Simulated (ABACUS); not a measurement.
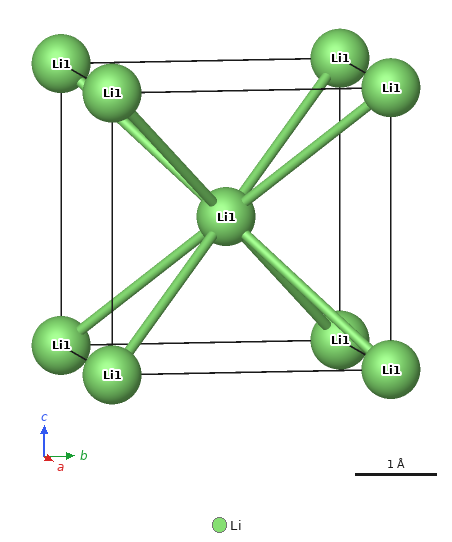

Figure 1. The structure (ball-and-stick view of the cell 2 times as large as that of the calculation, set on its symmetry axes, seen slightly off an axis; atoms are numbered from 1 in the order of the input).

# Electronic-structure run of Li

System: Li (1 atom in the cell).
Method: Kohn-Sham DFT of a periodic cell, OLYP, PseudoDojo NC SR 0.5 PBE standard, no spin polarisation (ABACUS 3.10.1).

The structure derives from an entry of the Crystallography Open Database.

Input:
```
INPUT_PARAMETERS
suffix              Li
calculation         scf
basis_type          pw
pseudo_dir          ./
latname             bcc
symmetry            1
dft_functional      GGA_X_OPTX+GGA_C_LYP
ecutwfc             74
pseudo_rcut         10
nspin               1
nbands              12
ks_solver           dav
smearing_method     fd
smearing_sigma      0.00367493
scf_thr             1e-08
scf_nmax            100
mixing_type         broyden
mixing_beta         0.7
cal_force           1
cal_stress          1
out_chg             1
kpar                4
```

File STRU:
```
ATOMIC_SPECIES
Li 6.9400 Li.upf

LATTICE_CONSTANT
6.6316158891

ATOMIC_POSITIONS
Direct

Li
0.0
1
0.0000000000 0.0000000000 0.0000000000 1 1 1
```

File KPT:
```
K_POINTS
0
Gamma
9 9 9 0 0 0
```

Run as:
```bash
OMP_NUM_THREADS=1 mpirun -np 4 abacus > log
```

Output:
```
ABACUS v3.10.1

               Atomic-orbital Based Ab-initio Computation at UStc

 ------------------------------------------------------------------------------------

 READING GENERAL INFORMATION
                           global_out_dir = OUT.Li/
                           global_in_card = INPUT
                               pseudo_dir = ./
                              orbital_dir =
                                    DSIZE = 4
                                    GSIZE = 1

 READING UNITCELL INFORMATION
                                    ntype = 1
                  lattice constant (Bohr) = 6.63162
              lattice constant (Angstrom) = 3.5093

 READING ATOM TYPE 1
                               atom label = Li
                      L=0, number of zeta = 1
                      L=1, number of zeta = 1
                      L=2, number of zeta = 1
             number of atom for this type = 1

                        TOTAL ATOM NUMBER = 1
DIRECT COORDINATES
    atom                   x                   y                   z     mag                  vx                  vy                  vz
taud_Li1            0.0000000000        0.0000000000        0.0000000000  0.0000        0.0000000000        0.0000000000        0.0000000000

                          Volume (Bohr^3) = 145.824
                             Volume (A^3) = 21.6088

 Lattice vectors: (Cartesian coordinate: in unit of a_0)
                 +0.5                +0.5                +0.5
                 -0.5                +0.5                +0.5
                 -0.5                -0.5                +0.5
 Reciprocal vectors: (Cartesian coordinate: in unit of 2 pi/a_0)
                   +1                  -0                  +1
                   -1                  +1                  -0
                   +0                  -1                  +1
 The esolver type has been set to : ksdft_pw

                PAO radial cut off (Bohr) = 10

 Read in pseudopotential file is Li.upf
                     pseudopotential type = NC
          exchange-correlation functional = PBE
                 nonlocal core correction = 0
                        valence electrons = 3
                                     lmax = 1
                           number of zeta = 2
                     number of projectors = 4
                           L of projector = 0
                           L of projector = 0
                           L of projector = 1
                           L of projector = 1
 XC functional updated to : GGA_X_OPTX+GGA_C_LYP
          exchange-correlation functional = GGA_X_OPTX+GGA_C_LYP
     initial pseudo atomic orbital number = 2

 SETUP THE ELECTRONS NUMBER
            electron number of element Li = 3
      total electron number of element Li = 3
            AUTOSET number of electrons:  = 3
                           occupied bands = 2
                                   NBANDS = 12
                                   NLOCAL = 9

%%%%%%%%%%%%%%%%%%%%%%%%%%%%%%%%%%%%%%%%%%%%%%%%%%%%%%%%%%%%%%%%%%%%%%%%%%%%%%%%%%%%%%%%%%%%%%%%%%%%%%%%%%
 Warning: the number of valence electrons in pseudopotential > 1 for Li: [He] 2s1
 Pseudopotentials with additional electrons can yield (more) accurate outcomes, but may be less efficient.
 If you're confident that your chosen pseudopotential is appropriate, you can safely ignore this warning.
%%%%%%%%%%%%%%%%%%%%%%%%%%%%%%%%%%%%%%%%%%%%%%%%%%%%%%%%%%%%%%%%%%%%%%%%%%%%%%%%%%%%%%%%%%%%%%%%%%%%%%%%%%

 SETUP THE PLANE WAVE BASIS
 energy cutoff for charge/potential (unit:Ry) = 296
            fft grid for charge/potential = [ 32, 32, 32 ]
                        fft grid division = [ 1, 1, 1 ]
        big fft grid for charge/potential = [ 32, 32, 32 ]
                                     nbxx = 32768
                                     nrxx = 32768

 SETUP PLANE WAVES FOR CHARGE/POTENTIAL
                    number of plane waves = 12527
                         number of sticks = 731

 PARALLEL PW FOR CHARGE/POTENTIAL
     PROC   COLUMNS(POT)             PW
        1            731          12527
 --------------- sum -------------------
        1            731          12527
                            number of |g| = 153
                                  max |g| = 328
                                  min |g| = 0

----------- Double Check Mixing Parameters Begin ------------
mixing_type: broyden
mixing_beta: 0.7
mixing_gg0: 1
mixing_gg0_min: 0.1
mixing_ndim: 8
----------- Double Check Mixing Parameters End ------------

 LATTICE VECTORS: (CARTESIAN COORDINATE: IN UNIT OF A0)
                 +0.5                +0.5                +0.5
                 -0.5                +0.5                +0.5
                 -0.5                -0.5                +0.5
                       right hand lattice = 1
                                   NORM_A = 0.866025
                                   NORM_B = 0.866025
                                   NORM_C = 0.866025
                           ALPHA (DEGREE) = 70.5288
                           BETA  (DEGREE) = 109.471
                           GAMMA (DEGREE) = 70.5288

 The lattice vectors have been changed (STRU_SIMPLE.cif)

(for optimal symmetric configuration:)
                             BRAVAIS TYPE = 2
                     BRAVAIS LATTICE NAME = 02. Cubic I (body-centered)
                                    ibrav = 2
                                    IBRAV = 2
                                  BRAVAIS = BODY CENTERED CUBIC
                       LATTICE CONSTANT A = 1
Original cell was already a primitive cell.
                        ROTATION MATRICES = 48
              PURE POINT GROUP OPERATIONS = 48
                   SPACE GROUP OPERATIONS = 48
                              POINT GROUP = O_h
               POINT GROUP IN SPACE GROUP = O_h

 SETUP K-POINTS
                                    nspin = 1
                   Input type of k points = Monkhorst-Pack(Gamma)
                                   nkstot = 729
                       right hand lattice = 1
(for reciprocal lattice: )
                             BRAVAIS TYPE = 3
                     BRAVAIS LATTICE NAME = 03. Cubic F (face-centered)
                                    ibrav = 3
                       right hand lattice = 1
(for k-lattice: )
                             BRAVAIS TYPE = 3
                     BRAVAIS LATTICE NAME = 03. Cubic F (face-centered)
                                    ibrav = 3
                       right hand lattice = 1
                        ROTATION MATRICES = 48
                               nkstot_ibz = 35
K-POINTS REDUCTION ACCORDING TO SYMMETRY
     IBZ    DIRECT_X    DIRECT_Y    DIRECT_Z  WEIGHT  ibz2bz
       1  0.00000000  0.00000000  0.00000000  0.0014       0
       2  0.11111111  0.11111111  0.00000000  0.0165       1
       3  0.22222222  0.22222222  0.00000000  0.0165       2
       4  0.33333333  0.33333333  0.00000000  0.0165       3
       5  0.44444444  0.44444444  0.00000000  0.0165       4
       6  0.11111111  0.22222222  0.11111111  0.0329      11
       7  0.11111111  0.33333333  0.22222222  0.0658      12
       8  0.33333333  0.44444444  0.11111111  0.0658      13
       9  0.44444444 -0.11111111  0.44444444  0.0329      14
      10  0.22222222  0.44444444  0.22222222  0.0329      22
      11  0.44444444 -0.22222222  0.33333333  0.0658      23
      12  0.33333333 -0.33333333  0.33333333  0.0110      33
      13  0.11111111  0.11111111  0.11111111  0.0082      91
      14  0.22222222  0.22222222  0.11111111  0.0329      92
      15  0.11111111  0.33333333  0.33333333  0.0329      93
      16  0.44444444  0.44444444  0.11111111  0.0329      94
      17  0.22222222  0.33333333  0.22222222  0.0329     102
      18  0.33333333  0.44444444  0.22222222  0.0658     103
      19  0.44444444 -0.22222222  0.44444444  0.0329     104
      20  0.11111111  0.33333333  0.11111111  0.0110     109
      21  0.44444444 -0.33333333  0.33333333  0.0329     113
      22  0.22222222  0.44444444  0.11111111  0.0329     118
      23  0.44444444 -0.11111111  0.33333333  0.0329     127
      24  0.44444444 -0.22222222  0.22222222  0.0329     128
      25  0.33333333 -0.22222222  0.33333333  0.0329     137
      26  0.22222222  0.22222222  0.22222222  0.0082     182
      27  0.33333333  0.33333333  0.22222222  0.0329     183
      28  0.44444444  0.44444444  0.22222222  0.0329     184
      29  0.33333333  0.44444444  0.33333333  0.0329     193
      30  0.44444444 -0.33333333  0.44444444  0.0329     194
[... 5 further k points ...]

                               nkstot now = 35
[... K-POINTS DIRECT COORDINATES: 35 rows ...]

           k-point number in this process = 9
       minimum distributed K point number = 8
[... stars of the k points ...]

[... K-POINTS CARTESIAN COORDINATES: 9 rows ...]

[... K-POINTS DIRECT COORDINATES: 9 rows ...]

 SETUP PLANE WAVES FOR WAVE FUNCTIONS
     energy cutoff for wavefunc (unit:Ry) = 74
              fft grid for wave functions = [ 32, 32, 32 ]
                    number of plane waves = 2243
                         number of sticks = 229

 PARALLEL PW FOR WAVE FUNCTIONS
     PROC   COLUMNS(POT)             PW
        1            229           2243
 --------------- sum -------------------
        1            229           2243

 SETUP NONLOCAL PSEUDOPOTENTIALS IN PLANE WAVE BASIS
 Li non-local projectors:
 projector 1 L=0
 projector 2 L=0
 projector 3 L=1
 projector 4 L=1
      TOTAL NUMBER OF NONLOCAL PROJECTORS = 8

 Init Non-Local PseudoPotential table :
 Init Non-Local-Pseudopotential done.

                                     npwx = 1579

 Make real space PAO into reciprocal space.
       max mesh points in Pseudopotential = 1001
     dq(describe PAO in reciprocal space) = 0.01
                                    max q = 1037

 number of pseudo atomic orbitals for Li is 2
WARNING: norm of atomic wavefunction # 2 of atomic type Li is 0.997717, renormalized

 -------------------------------------------
 SELF-CONSISTENT
 -------------------------------------------
                                 init_chg = atomic

 PW ALGORITHM --------------- ION=   1  ELEC=   1--------------------------------
 Notice: Threshold on eigenvalues was too large.
 hsover_error=0.03 > DRHO=0.000237901
 Origin diag ethr = 0.01
 New diag ethr = 7.93002e-06

 Density error is 0.000239422701193
                          Error Threshold = 7.93001787683e-06
----------------------------------------------------------
     Energy           Rydberg                 eV
----------------------------------------------------------
 E_KohnSham     -14.4576911781       -196.7069799459
 E_Harris       -14.4864165427       -197.0978085820
 E_Fermi        0.0770660217         1.0485370170
----------------------------------------------------------

 PW ALGORITHM --------------- ION=   1  ELEC=   2--------------------------------

 Density error is 3.3218754182e-05
                          Error Threshold = 7.98075670643e-06
----------------------------------------------------------
     Energy           Rydberg                 eV
----------------------------------------------------------
 E_KohnSham     -14.4576765764       -196.7067812798
 E_Harris       -14.4682647117       -196.8508402518
 E_Fermi        0.0755194373         1.0274946568
----------------------------------------------------------

 PW ALGORITHM --------------- ION=   1  ELEC=   3--------------------------------

 Density error is 4.90955024625e-09
                          Error Threshold = 1.10729180607e-06
----------------------------------------------------------
     Energy           Rydberg                 eV
----------------------------------------------------------
 E_KohnSham     -14.4576776658       -196.7067961026
 E_KS(sigma->0) -14.4574899552       -196.7042421683
 E_Harris       -14.4575857371       -196.7055453477
 E_band         -6.8118658615        -92.6801897284
 E_one_elec     -9.7846802867        -133.1274050068
 E_Hartree      3.6570830025         49.7571668930
 E_xc           -3.3907727916        -46.1338305893
 E_Ewald        -4.9389321688        -67.1976195308
 E_entropy(-TS) -0.0003754213        -0.0051078686
 E_descf        0.0000000000         0.0000000000
 E_exx          0.0000000000         0.0000000000
 E_Fermi        0.0746111639         1.0151369640
----------------------------------------------------------

 charge density convergence is achieved
 final etot is -196.7067961 eV
 EFERMI = 1.015136964 eV

 STATE ENERGY(eV) AND OCCUPATIONS    NSPIN == 1
 1/9 kpoint (Cartesian) = 0.0000 0.0000 0.0000 (1553 pws)
       1       -46.1889     0.00274348
       2       -2.47172     0.00274348
       3        15.1269        0.00000
       4        15.1269        0.00000
       5        15.1269        0.00000
       6        19.6620        0.00000
       7        19.6620        0.00000
       8        19.6620        0.00000
       9        20.5568        0.00000
      10        20.5568        0.00000
      11        20.8439        0.00000
      12        20.8439        0.00000

 2/9 kpoint (Cartesian) = 0.0000 0.11111 0.11111 (1541 pws)
       1       -46.1873      0.0329218
       2       -2.24134      0.0329218
       3        13.5815        0.00000
       4        14.1718        0.00000
       5        14.7372        0.00000
       6        17.6858        0.00000
       7        17.7767        0.00000
       8        19.5101        0.00000
       9        20.6751        0.00000
      10        21.2025        0.00000
      11        23.1605        0.00000
      12        23.3319        0.00000

 3/9 kpoint (Cartesian) = 0.0000 0.22222 0.22222 (1559 pws)
       1       -46.1832      0.0329218
       2       -1.55054      0.0329218
       3        10.2297    3.02243e-82
       4        12.7370        0.00000
       5        13.8291        0.00000
       6        15.9983        0.00000
       7        17.0763        0.00000
       8        19.7017        0.00000
       9        22.3508        0.00000
      10        24.3888        0.00000
      11        26.5018        0.00000
      12        26.9183        0.00000

 4/9 kpoint (Cartesian) = 0.0000 0.33333 0.33333 (1579 pws)
       1       -46.1785      0.0329218
       2      -0.417286      0.0329218
       3        7.01114    2.73427e-54
       4        11.6673        0.00000
       5        12.9761        0.00000
       6        14.8015        0.00000
       7        17.1439        0.00000
       8        20.8225        0.00000
       9        24.3490        0.00000
      10        27.2648        0.00000
      11        28.3529        0.00000
      12        29.3022        0.00000

 5/9 kpoint (Cartesian) = 0.0000 0.44444 0.44444 (1576 pws)
       1       -46.1754      0.0329218
       2       0.959197      0.0248153
       3        4.55288    6.15238e-33
       4        11.1154        0.00000
       5        12.5005        0.00000
       6        14.2017        0.00000
       7        17.3605        0.00000
       8        22.3350        0.00000
       9        24.8727        0.00000
      10        26.6213        0.00000
      11        28.0100        0.00000
      12        32.8068        0.00000

 6/9 kpoint (Cartesian) = -0.11111 0.11111 0.22222 (1556 pws)
       1       -46.1844      0.0658436
       2       -1.78008      0.0658436
       3        11.8582        0.00000
       4        12.2009        0.00000
       5        13.6192        0.00000
       6        17.1714        0.00000
       7        17.4691        0.00000
       8        19.6263        0.00000
       9        21.6273        0.00000
      10        23.5891        0.00000
      11        23.7368        0.00000
      12        27.6146        0.00000

[... levels at 3 further k points ...]

------------------------------------------------------------------------------------------
 TOTAL-FORCE (eV/Angstrom)
------------------------------------------------------------------------------------------
                       Li1         0.0000000000         0.0000000000         0.0000000000
------------------------------------------------------------------------------------------

----------------------------------------------------------------
 TOTAL-STRESS (KBAR)
----------------------------------------------------------------
        -5.2480507219         0.0000000000         0.0000000000
         0.0000000000        -5.2480507219         0.0000000000
         0.0000000000         0.0000000000        -5.2480507219
----------------------------------------------------------------
 TOTAL-PRESSURE: -5.248051 KBAR

 --------------------------------------------
 !FINAL_ETOT_IS -196.7067961026119747 eV
 --------------------------------------------
```

Standard output:
```
ABACUS v3.10.1

               Atomic-orbital Based Ab-initio Computation at UStc

 dft_functional readin is: GGA_X_OPTX+GGA_C_LYP
 dft_functional in pseudopot file is: PBE
 Please make sure this is what you need

%%%%%%%%%%%%%%%%%%%%%%%%%%%%%%%%%%%%%%%%%%%%%%%%%%%%%%%%%%%%%%%%%%%%%%%%%%%%%%%%%%%%%%%%%%%%%%%%%%%%%%%%%
 Warning: the number of valence electrons in pseudopotential > 1 for Li: [He] 2s1
 Pseudopotentials with additional electrons can yield (more) accurate outcomes, but may be less efficient.
 If you're confident that your chosen pseudopotential is appropriate, you can safely ignore this warning.
%%%%%%%%%%%%%%%%%%%%%%%%%%%%%%%%%%%%%%%%%%%%%%%%%%%%%%%%%%%%%%%%%%%%%%%%%%%%%%%%%%%%%%%%%%%%%%%%%%%%%%%%%

 OPTX untested please test,
 OPTX untested please test, UNIFORM GRID DIM        : 32 * 32 * 32
 UNIFORM GRID DIM(BIG)   : 32 * 32 * 32

 OPTX untested please test,func,idGGA_X_OPTX 110
func,idGGA_C_LYP 131

 ---------------------------------------------------------
 Self-consistent calculations for electrons
 ---------------------------------------------------------
 SPIN    KPOINTS         PROCESSORS  THREADS
 1       35              4           4
 ---------------------------------------------------------
 Use plane wave basis
 ---------------------------------------------------------
 ELEMENT NATOM       XC
 Li      1
 ---------------------------------------------------------
 Initial plane wave basis and FFT box
 ---------------------------------------------------------
 -------------------------------------------
 SELF-CONSISTENT :
 -------------------------------------------
 START CHARGE      : atomic
 ITER       ETOT/eV          EDIFF/eV         DRHO     TIME/s
 DA1     -1.96706980e+02   0.00000000e+00   2.3942e-04   0.43
 DA2     -1.96706781e+02   1.98666113e-04   3.3219e-05   0.11
 DA3     -1.96706796e+02  -1.48227959e-05   4.9096e-09   0.15
----------------------------------------------------------------
 TOTAL-STRESS (KBAR)
----------------------------------------------------------------
        -5.2480507219         0.0000000000         0.0000000000
         0.0000000000        -5.2480507219         0.0000000000
         0.0000000000         0.0000000000        -5.2480507219
----------------------------------------------------------------
 TOTAL-PRESSURE: -5.248051 KBAR
```

Results in brief:

```tsv
quantity	value
outcome	converged
space group (tolerance 0.01 Å)	Im-3m (229)
electrons treated	3
free energy	−196.7068 eV
Fermi energy of the self-consistent step	1.015 eV
gap on the k-point mesh	none (metallic)
pressure	−0.52 GPa
largest force (length of the vector)	under 0.001 eV/Å
hardware	4 threads of Intel Xeon (Sapphire Rapids), 16 GiB of memory available, shared host
wall time	1.3 s (CPU time 4.7 s)
peak memory	0.24 GiB
```
